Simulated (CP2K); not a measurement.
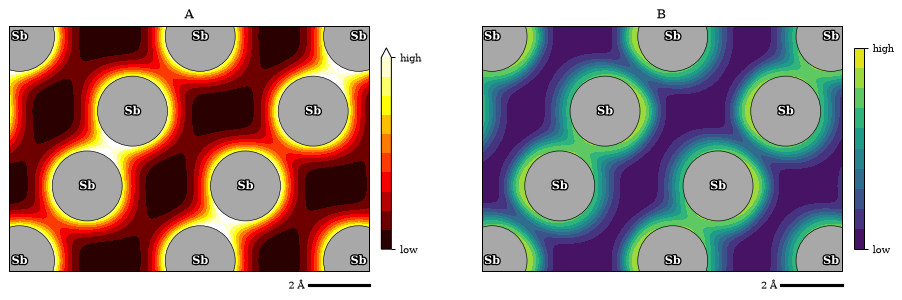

Sb: 2 fields on the (110) plane of the conventional cell, with unlabelled colour scales. Grey discs cover the atomic cores.

Space group R-3m; not relaxed (largest force 0.3 eV/Å); computed pressure about 3 GPa in this cell.

All numbers below come from Kohn-Sham DFT of a periodic cell, PBEsol, GTH-PBE with UZH-TZVP basis (CP2K).

> Which field does each panel show? The fields are: electron localisation function and valence pseudo-density.

Panel A: valence pseudo-density. Panel B: electron localisation function. From the grid: Sb–Sb (2.91 Å): ρ at the midpoint is about 0.31 e/Å³; the ELF peaks at about 0.85 between the atoms; localised, covalent bonding.

Run time: the PBEsol single point behind this (2 atoms in its input) needed 16 s (wall time) on one thread of Arm Neoverse V2. Launch command: `OMP_NUM_THREADS=1 cp2k.psmp -i sb_scf.inp -o sb_scf.out`. The host was shared, so the time is rough.
